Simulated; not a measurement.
**In₃₂Sb₃₁: single-point calculation (part 1 of 2)**

In₃₂Sb₃₁ (defect cell, 63 atoms in the cell), computed with DFT PBE, scalar-relativistic, plane waves, PAW, spin-polarised.

The structure derives from a Materials Project entry.

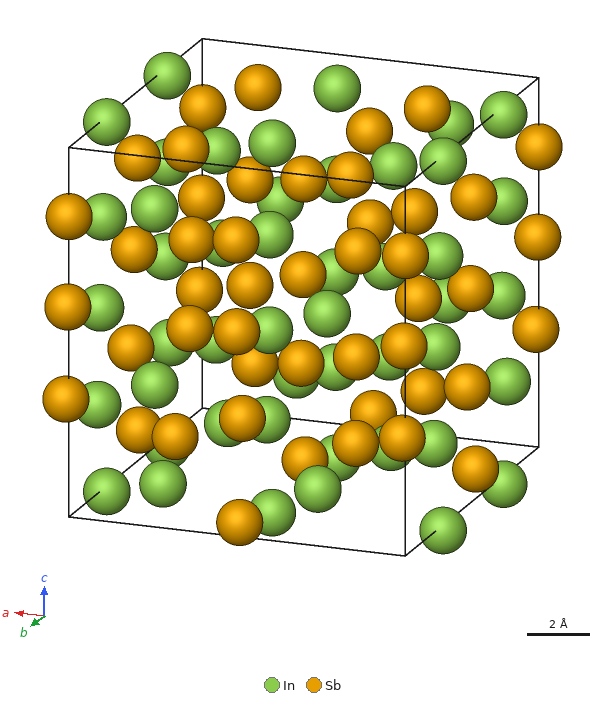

The structure (spheres-only view of the cell of the calculation, seen at an oblique angle). An atom can appear more than once, as a periodic image.

The input
```yaml
crystal:
  lattice:
    - [11.706156, 0.0, 0.0]
    - [0.0, 12.317744, 0.0]
    - [0.0, 0.0, 12.643168]
  atoms:
    - { symbol: In, position: [-0.0075768579, 0.2817761995, -0.0163861719], spin: 0.2 }
    - { symbol: In, position: [0.270289409, -0.0274308155, 0.144806075], spin: 0.2 }
    - { symbol: In, position: [0.4985165571, 0.2525229697, -0.0074306195] }
    - { symbol: In, position: [0.7122121159, 0.0193726957, 0.1259629887], spin: 0.2 }
    - { symbol: In, position: [0.0014607196, 0.7117481365, -0.0159730763], spin: 0.2 }
    - { symbol: In, position: [0.0028629774, 0.2292283021, 0.244873958] }
    - { symbol: In, position: [0.2470241463, 0.482995608, 0.1159636941] }
    - { symbol: In, position: [0.4917362016, 0.7565735236, -0.0063181094] }
    - { symbol: In, position: [0.2562815398, 0.0348027311, 0.3825192058] }
    - { symbol: In, position: [0.4958997353, 0.2722257647, 0.2444748494] }
    - { symbol: In, position: [0.7411621594, 0.4620669375, 0.1220995453] }
    - { symbol: In, position: [0.7563188239, -0.0298511091, 0.3742456384] }
    - { symbol: In, position: [0.0087514281, 0.7627897982, 0.2333736565] }
    - { symbol: In, position: [6.12033e-05, 0.2761497149, 0.49176423] }
    - { symbol: In, position: [0.249360932, 0.4897907924, 0.3627000121] }
    - { symbol: In, position: [0.5161177576, 0.7351285152, 0.2364248856] }
    - { symbol: In, position: [0.2531616525, -0.0536489146, 0.6135549768] }
    - { symbol: In, position: [0.5002496858, 0.26227201, 0.4983212335] }
    - { symbol: In, position: [0.753103776, 0.5194413699, 0.3637638999] }
    - { symbol: In, position: [0.7459800506, 0.0562132533, 0.6059297884] }
    - { symbol: In, position: [0.0044806333, 0.7517475418, 0.4925127951] }
    - { symbol: In, position: [0.007848587, 0.2389985527, 0.7352051267] }
    - { symbol: In, position: [0.2515356547, 0.514826809, 0.6139526379] }
    - { symbol: In, position: [0.4952070958, 0.769134903, 0.4908912843] }
    - { symbol: In, position: [0.2542418558, 0.0214047764, 0.8532301399] }
    - { symbol: In, position: [0.5003885543, 0.2521667007, 0.746317765] }
    - { symbol: In, position: [0.7480017607, 0.4808690846, 0.6149661163] }
    - { symbol: In, position: [0.7529787997, -0.020361077, 0.8542427095] }
    - { symbol: In, position: [-0.0051395298, 0.7555080965, 0.7406926468] }
    - { symbol: In, position: [0.2487780629, 0.4604691728, 0.8705299766] }
    - { symbol: In, position: [0.5026556157, 0.7470418385, 0.7423559324] }
    - { symbol: In, position: [0.7489066891, 0.5223668296, 0.8771441307] }
    - { symbol: Sb, position: [0.4879204626, 0.0098572361, 0.0421163881] }
    - { symbol: Sb, position: [-0.0089371068, 0.4946078957, 0.0875849165] }
    - { symbol: Sb, position: [0.0119751168, -0.0082689455, 0.3152383349], spin: 0.2 }
    - { symbol: Sb, position: [0.2498482943, 0.2286938882, 0.192142502] }
    - { symbol: Sb, position: [0.4971514056, 0.4974333235, 0.0598001827] }
    - { symbol: Sb, position: [0.4968915754, -0.0323630284, 0.3104793018] }
    - { symbol: Sb, position: [0.750015533, 0.2358387005, 0.2162634307] }
    - { symbol: Sb, position: [-0.0002421643, 0.5361610194, 0.3208596125] }
    - { symbol: Sb, position: [0.2553317632, 0.7278400171, 0.1978167951] }
    - { symbol: Sb, position: [0.0020018111, 0.0023852376, 0.5689288194] }
    - { symbol: Sb, position: [0.2526616609, 0.2640256425, 0.4534048124] }
    - { symbol: Sb, position: [0.5050783955, 0.5073006881, 0.3231378446] }
    - { symbol: Sb, position: [0.7657978453, 0.7937257355, 0.1815689532] }
    - { symbol: Sb, position: [0.4965052463, 0.0105226392, 0.5578516359] }
    - { symbol: Sb, position: [0.7472913903, 0.2806173701, 0.4416457841] }
    - { symbol: Sb, position: [0.0007572235, 0.5083662487, 0.5789378644] }
    - { symbol: Sb, position: [0.254243278, 0.7253031881, 0.4310480878] }
    - { symbol: Sb, position: [0.0009407612, -0.0050586557, 0.8114789346], spin: 0.2 }
    - { symbol: Sb, position: [0.2572278333, 0.2818392929, 0.6934263779] }
    - { symbol: Sb, position: [0.5001722056, 0.5043924269, 0.5627397582] }
    - { symbol: Sb, position: [0.7432986969, 0.7408499009, 0.4608365277] }
    - { symbol: Sb, position: [0.5041753121, -0.0028920268, 0.8013310769] }
    - { symbol: Sb, position: [0.7521708887, 0.2669943331, 0.7228779919] }
    - { symbol: Sb, position: [-0.0015230816, 0.4898034713, 0.8210424126] }
    - { symbol: Sb, position: [0.2469639393, 0.7316205969, 0.7202741106] }
    - { symbol: Sb, position: [0.2394518395, 0.2309999177, 0.9585267402] }
    - { symbol: Sb, position: [0.4972995723, 0.5066932895, 0.8225638685] }
    - { symbol: Sb, position: [0.7493121115, 0.7093061305, 0.6915016244] }
    - { symbol: Sb, position: [0.755262447, 0.1997685352, 0.9523402142] }
    - { symbol: Sb, position: [0.2418184687, 0.8013044818, 0.947015719] }
    - { symbol: Sb, position: [0.7459279039, 0.7626042374, 0.952620145] }
magnetization:
  spin_polarized: true
basis:
  ecutwfc: 420
  fft_grid_basis: typed
kpoints:
  mp_grid: { grid: [1, 1, 1] }
hamiltonian:
  xc: pbe
  pseudopotentials: { kind: paw }
scf:
  occupations: { method: gaussian, width: 0.05 }
output:
  forces: true
  stress: false
  eigenvalues: true
  bader: true
  write_density: true
  volumetric_format: npy
  populations: true
```

Hardware: 8 threads of Arm Neoverse N1, 98 GiB of memory available, shared host.

Command:
```bash
dft run input.yaml --threads 8 --pin off --max-ram 16384MiB --backend cpu --events-out ev --progress --plain --runs-dir out
```

Output
```
Engine: dft, aarch64-unknown-linux-gnu
Pseudopotentials: kind: paw
Pseudopotential: In, paw, valence charge 13, recommended cutoff 420 eV (normal), In.paw
Pseudopotential: Sb, paw, valence charge 15, recommended cutoff 420 eV (normal), Sb.paw
Functional definition: PBE
  parameter kappa = 0.804
  parameter beta = 0.06672455060314922
  exchange = pbe_x(kappa = kappa, mu = beta*pi^2/3)
  correlation = pbe_c(beta = beta)
Crystal: 63 atoms, lattice volume = 1823.062 Å³
Basis set: ecut = 420 eV, 35641 PW (Γ), exchange–correlation on 160×180×180 points (8 copies of the dense FFT grid, shifted against one another)
Bands: 530, of which v1, the nominal top of the filled ones, is band 441 counted from 1 (440 counted from 0)
Symmetry: 1 space group operations
Space group: P1 (ITA 1), of the structure as read, at distance tolerance 1.2e-4 Å
Magnetic group: BNS 1.1 (UNI 1), of the structure as read, at distance tolerance 1.2e-4 Å
k-points: 1
Non-local potential: In, projectors of the file, l = 0: 2, l = 1: 2, l = 2: 2, l = 3: 2
Non-local potential: Sb, projectors of the file, l = 0: 2, l = 1: 2, l = 2: 2, l = 3: 2
PAW form: soft (Blöchl's): semilocal exchange-correlation on the pseudo side does not see the compensation charge
PAW one-centre angular grid: In, 590 points (default); XC on 64 Gauss nodes
PAW one-centre angular grid: Sb, 590 points (default); XC on 64 Gauss nodes
Initial density: superposition of atomic densities (chi_scale 0.1, normalization cell)
Starting moments: Σ|m| = 1.2 μB on 6 of 63 sites
Initial wavefunctions: pseudopotential atomic-orbital guess
Functional: x = pbe(κ = 0.804, μ = 0.2195149727645171), c = pbe(β = 0.06672455060314922)
iter 1 solved again at ethr=9.43e-4 eV; its pass at ethr=3.10e-3 eV (dr2=8.31e0 eV) is discarded
SCF iter   1: F=—  HF=-380150.357241 eV  |F-HF|=—  |Δ(HF+E_count)|=         —  Δρ=8.83e-3 (↑8.83e-3 ↓8.36e-3)  dr2=8.31e0  dr2_m=1.52e-1  M=0.034 μB ∫|m|=0.148 μB  β_m=0.30  ethr=9.43e-4  ⟨swp⟩=3.0  Hψ=5550  notcnv=0
preconditioner: auto → Kerker (q_TF=auto, 2.417 Å⁻¹)  [metal: Δε(μ)=0.003 eV  Ē_g=12.547 eV  σ=0.050 eV  W_gap=0.03  n_scr=428 (ndim 8)  ℏωp=20.8 eV  f_vac=0.010  D(μ)=22.55/eV (n_scr^D=94)]
spin=Collinear: Kerker preconditioning applied to the charge; magnetization (m = ρ↑ − ρ↓) channel mixes plain (no charge-response kernel on spin).
SCF iter   2: F=—  HF=-380149.547185 eV  |F-HF|=—  |Δ(HF+E_count)|=   8.10e-1  Δρ=6.86e-3 (↑6.86e-3 ↓6.65e-3)  dr2=5.12e0  dr2_m=7.59e-2  M=0.028 μB ∫|m|=0.116 μB  β_m=0.30  ethr=9.43e-4  ⟨swp⟩=1.0  Hψ=1060  notcnv=0
SCF iter   3: F=—  HF=-380148.865545 eV  |F-HF|=—  |Δ(HF+E_count)|=   6.82e-1  Δρ=2.91e-3 (↑2.40e-3 ↓2.91e-3)  dr2=4.01e-1  dr2_m=3.80e-2  M=0.022 μB ∫|m|=0.091 μB  β_m=0.30  ethr=5.81e-4  ⟨swp⟩=5.0  Hψ=1994  notcnv=0
SCF iter   4: F=—  HF=-380148.698837 eV  |F-HF|=—  |Δ(HF+E_count)|=   1.67e-1  Δρ=1.29e-3 (↑1.23e-3 ↓1.29e-3)  dr2=1.36e-1  dr2_m=1.90e-2  M=0.019 μB ∫|m|=0.073 μB  β_m=0.30  ethr=4.56e-5  ⟨swp⟩=2.0  Hψ=1624  notcnv=0  defer=19
SCF iter   5: F=—  HF=-380148.693016 eV  |F-HF|=—  |Δ(HF+E_count)|=   5.82e-3  Δρ=9.95e-4 (↑9.95e-4 ↓9.04e-4)  dr2=7.73e-2  dr2_m=9.49e-3  M=0.017 μB ∫|m|=0.060 μB  β_m=0.30  ethr=1.55e-5  ⟨swp⟩=2.5  Hψ=1228  notcnv=0  defer=19
SCF iter   6: F=—  HF=-380148.688447 eV  |F-HF|=—  |Δ(HF+E_count)|=   4.57e-3  Δρ=6.07e-4 (↑5.87e-4 ↓6.07e-4)  dr2=1.64e-2  dr2_m=4.75e-3  M=0.015 μB ∫|m|=0.048 μB  β_m=0.30  ethr=8.77e-6  ⟨swp⟩=2.0  Hψ=1102  notcnv=0  defer=19
SCF iter   7: F=—  HF=-380148.688941 eV  |F-HF|=—  |Δ(HF+E_count)|=   4.94e-4  Δρ=4.79e-4 (↑4.50e-4 ↓4.79e-4)  dr2=1.08e-2  dr2_m=2.38e-3  M=0.013 μB ∫|m|=0.039 μB  β_m=0.30  ethr=1.87e-6  ⟨swp⟩=1.5  Hψ=897  notcnv=0  defer=19
Mixer restart at iter 7: flushing history
spin-set hold released at iteration 7 (site moments contracting): the magnetisation degrees of freedom join the quasi-Newton model from the next iteration; the mixer history was flushed
SCF iter   8: F=—  HF=-380148.690895 eV  |F-HF|=—  |Δ(HF+E_count)|=   1.95e-3  Δρ=3.57e-4 (↑3.31e-4 ↓3.57e-4)  dr2=8.66e-3  dr2_m=1.19e-3  M=0.012 μB ∫|m|=0.033 μB  β_m=0.65  ethr=1.22e-6  ⟨swp⟩=1.0  Hψ=896  notcnv=0  defer=19
SCF iter   9: F=—  HF=-380148.693715 eV  |F-HF|=—  |Δ(HF+E_count)|=   2.82e-3  Δρ=7.00e-5 (↑7.00e-5 ↓6.98e-5)  dr2=3.15e-3  dr2_m=8.33e-6  M=0.009 μB ∫|m|=0.013 μB  β_m=0.82  ethr=9.83e-7  ⟨swp⟩=2.0  Hψ=1041  notcnv=0  defer=19
SCF iter  10: F=—  HF=-380148.694353 eV  |F-HF|=—  |Δ(HF+E_count)|=   6.38e-4  Δρ=3.77e-5 (↑3.73e-5 ↓3.77e-5)  dr2=1.02e-3  dr2_m=2.25e-7  M=0.006 μB ∫|m|=0.009 μB  β_m=0.88  ethr=3.57e-7  ⟨swp⟩=2.0  Hψ=1102  notcnv=0  defer=19
SCF iter  11: F=—  HF=-380148.694620 eV  |F-HF|=—  |Δ(HF+E_count)|=   2.67e-4  Δρ=2.11e-5 (↑2.10e-5 ↓2.11e-5)  dr2=8.07e-5  dr2_m=3.27e-7  M=0.004 μB ∫|m|=0.007 μB  β_m=0.94  ethr=1.16e-7  ⟨swp⟩=2.0  Hψ=1132  notcnv=0  defer=19
SCF iter  12: F=—  HF=-380148.695493 eV  |F-HF|=—  |Δ(HF+E_count)|=   8.73e-4  Δρ=7.55e-6 (↑7.29e-6 ↓7.55e-6)  dr2=6.84e-6  dr2_m=1.61e-8  M=0.002 μB ∫|m|=0.003 μB  β_m=0.97  ethr=9.16e-9  ⟨swp⟩=2.0  Hψ=1296  notcnv=0  defer=164
SCF iter  13: F=—  HF=-380148.695493 eV  |F-HF|=—  |Δ(HF+E_count)|=   4.21e-7  Δρ=2.14e-6 (↑2.06e-6 ↓2.14e-6)  dr2=7.95e-7  dr2_m=1.69e-9  M=0.002 μB ∫|m|=0.002 μB  β_m=0.98  ethr=7.77e-10  ⟨swp⟩=2.0  Hψ=1716  notcnv=0  defer=164
SCF iter  14: F=—  HF=-380148.695493 eV  |F-HF|=—  |Δ(HF+E_count)|=   4.13e-8  Δρ=8.48e-7 (↑8.45e-7 ↓8.48e-7)  dr2=2.04e-7  dr2_m=7.21e-10  M=0.002 μB ∫|m|=0.002 μB  β_m=0.99  ethr=9.02e-11  ⟨swp⟩=2.0  Hψ=1762  notcnv=0  defer=164
SCF iter  15: F=-380148.695493 eV  HF=-380148.695493 eV  |F-HF|=1.97e-8  |Δ(HF+E_count)|=   7.57e-9  Δρ=4.04e-7 (↑3.89e-7 ↓4.04e-7)  dr2=3.17e-8  dr2_m=3.78e-10  M=0.001 μB ∫|m|=0.002 μB  ethr=1.14e-11  ⟨swp⟩=9.0  Hψ=4264  notcnv=0
SCF 1 converged in 15 iterations: F = -380148.695493 eV  dr2 = 3.17e-8
  greatest PAW one-centre occupation: 0.996 electrons in one spin orbital (limit 2), on the Sb atom at site 32 (counted from 0), in its partial waves of l = 2
```

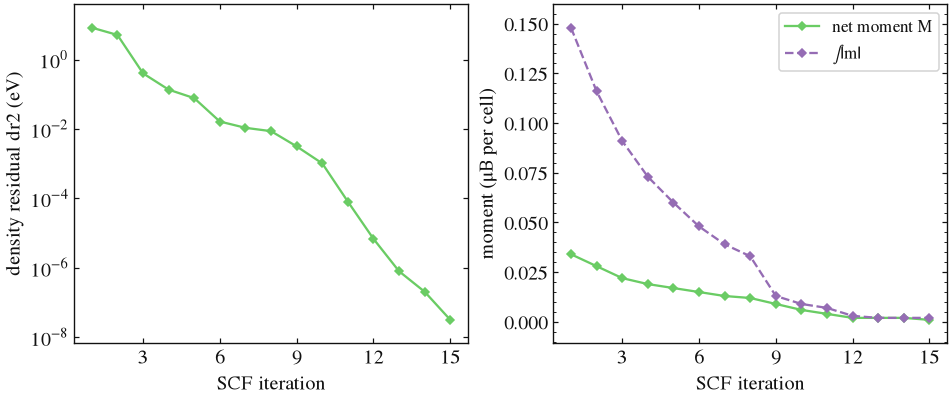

Convergence of the self-consistent field: density residual dr2 and magnetic moment against the SCF iteration. The residual falls at every step. The net moment stays at 0.0 μB per cell, and ∫|m| falls to zero.

```
WARN: the starting moments were not kept: the SCF closed with an absolute magnetisation of 1.5e-3 μB, where they sum to 1.2 μB in size (6 sites). That is at most 0.1 of that sum. Measured as dr2_m measures the in/out step, that magnetisation stands 1.5e-8 eV from none, at or under the dr2_threshold of 1.0e-7 eV: it is no larger than a step whose dr2_m would equal this threshold. The system may hold no moment; this SCF shows only that its start led to no more than that. To try another start: raise the starting moments (crystal.atoms[].spin, magnetization.per_species, magnetization.initial_magnetization, or on a non-collinear deck that types none of these the spinor_matrix: blocks that start its atoms; where the total moment is fixed, keep their sum and leave initial_magnetization as it is; typed ones take the place of any that the run laid by itself, positive ones on a crystal's lanthanoids without a Hubbard term where scf.initial_density.shell_occupations: [] is typed) or, if the notice of its spin-set hold's release reads "site moments contracting" or "site moments show no strong build", lengthen the hold (scf.mixing.spin_hold: { on: { confirm: 4 } }). Each may lead to a state that holds a moment. A second SCF, from the converged charge density, with the starting moments and any scf.initial_density.shell_occupations laid on it anew, would have followed, and was not run: the deck does not ask for one (magnetization.retry_lost_moments is false, the default). To let it run, set magnetization.retry_lost_moments: true and run the deck again, where that key's refused combinations let it; where memory then withholds it, that run's warning says so.
SCF converged after 15 iterations
Magnetization: 0.0012 μB (440.5006 up, 440.4994 down)
Absolute magnetization: 0.0016 μB (∫|ρ↑−ρ↓|, with the PAW one-centre terms)
Spin contamination: 0.0000 ħ² per cell (⟨S²⟩ above its minimum at these occupations)
Per-site moments (μB) at R_I (Å): [(4.2613605293651076e-7, 1.2097610642419012), (4.327257497578099e-6, 1.1946121481933416), (2.1834231903560602e-5, 1.2608261405006742), (4.9321242773940165e-6, 1.1690035093309765), (5.570623258123204e-6, 1.2294290122453202), (4.950348702908607e-7, 1.2239397867161017), (7.905224481805136e-6, 1.2449848342746412), (1.1655571507014205e-5, 1.2463560930710702), (4.372308870642614e-6, 1.2220870208171495), (4.898799827327133e-6, 1.23897901120332), (8.60734235517771e-6, 1.2312222285342767), (-6.83258456719503e-8, 1.2511253088876375), (1.2477229456152488e-6, 1.2140986653895427), (-3.3246435180216324e-7, 1.2375856380703252), (-1.4172019215542364e-6, 1.2409420106109494), (3.426247537098385e-6, 1.2439519358521276), (4.301575365705717e-6, 1.225186610121961), (5.018292554098297e-7, 1.218316307184979), (1.8405320361335626e-7, 1.2148508943376986), (1.420234061275947e-7, 1.2328518314253487), (-1.0015853402439824e-6, 1.25513767926236), (1.8238556550176236e-6, 1.2429626167365617), (5.06051188689695e-6, 1.225087741291414), (3.2830952449404095e-6, 1.2167106772963494), (2.9385946632355145e-6, 1.2003442838298413), (3.919765929487638e-6, 1.215525051504942), (3.520673528289767e-6, 1.2239631606327148), (5.664696080714599e-6, 1.2167565225411525), (1.8554303207906105e-6, 1.228016141212749), (2.990374703415836e-6, 1.2448558728276038), (5.742096486754328e-6, 1.2351967186748423), (3.6601602667361565e-6, 1.2503966821962262), (5.208444103230344e-5, 1.1690035093309765), (-6.497552158626121e-7, 1.2097610642419012), (-1.2984336566404334e-6, 1.2392404380080437), (4.9504539329364945e-6, 1.2194679975598843), (4.457885888458778e-5, 1.2353922568478055), (-6.347666681205503e-6, 1.2463821320090052), (7.70217453403318e-6, 1.1973281781810163), (6.498819191441554e-6, 1.2148508943376986), (1.599307237624889e-5, 1.2164523962801197), (5.543364645666534e-6, 1.265548966788566), (3.6983214928294865e-6, 1.218316307184979), (-2.438010786349032e-6, 1.2178228101469097), (1.029050678137451e-6, 1.2082792022074218), (2.2979391351200146e-5, 1.2521890674258187), (3.742106694866664e-5, 1.1973281781810163), (3.2340057946932495e-5, 1.225087741291414), (5.233377548155504e-5, 1.2164523962801197), (-2.30673427830865e-6, 1.2204293281875833), (1.268351988310007e-5, 1.215525051504942), (4.214249001600502e-5, 1.2311057116562203), (3.6711643224883163e-6, 1.2139665276532765), (8.536110911194199e-6, 1.235894958345882), (1.9483971747993616e-5, 1.2239631606327148), (1.1028797340267984e-5, 1.2448558728276038), (1.2840860015133041e-5, 1.225186610121961), (-3.755799376383614e-7, 1.2003442838298413), (1.3904590433691813e-5, 1.2381546649530843), (3.064625228558587e-5, 1.2139665276532765), (1.1500461940114226e-5, 1.2295164437380066), (5.4196336117271454e-5, 1.2221018669515555), (4.56737444638132e-6, 1.2082792022074218)]
Free energy (F): -380148.695493 eV
Harris-Foulkes:  -380148.695493 eV  (|F-HF|=1.97e-8)
Internal energy: -380148.667154 eV  (E = F + TS)
E sigma→0 (E₀):  -380148.681323 eV
Entropy (-TS):   -0.028339 eV (-0.450 meV/atom)
Fermi energy:    9.415045 eV
--- Per-component energies (eV) ---
  E_band       = -6330.294618
  E_kinetic    = 14152.852528
  E_local      = -87563.335179  (includes V_loc(G=0)·N_el)
  E_nonlocal   = 22949.541263
  E_hartree    = 37619.245023
  E_xc         = -11196.925329
  E_vxc        = -6176.614184  (∫ρ·V_xc dr)
  E_paw        = -274727.414544  (= ΣΔE_a)
  E_vpaw       = -24931.216309  (= ΣTr[D̂ρ^β])
  E_aug_tail   = 0.000776  (compensation charges beyond the density's cutoff)
  E_ewald      = -81382.631691
  E_smearing   = -0.028339  (= −TS)
  E_closure    = -0.000000  (closes the sum)
  Σ components = -380148.695493   (vs F -380148.695493, Δ=0.00e0)
```

Run time: the run behind this (63 atoms in its input) took 2.7 min on 8 threads of Arm Neoverse N1. The machine was shared, and the program was a development build.
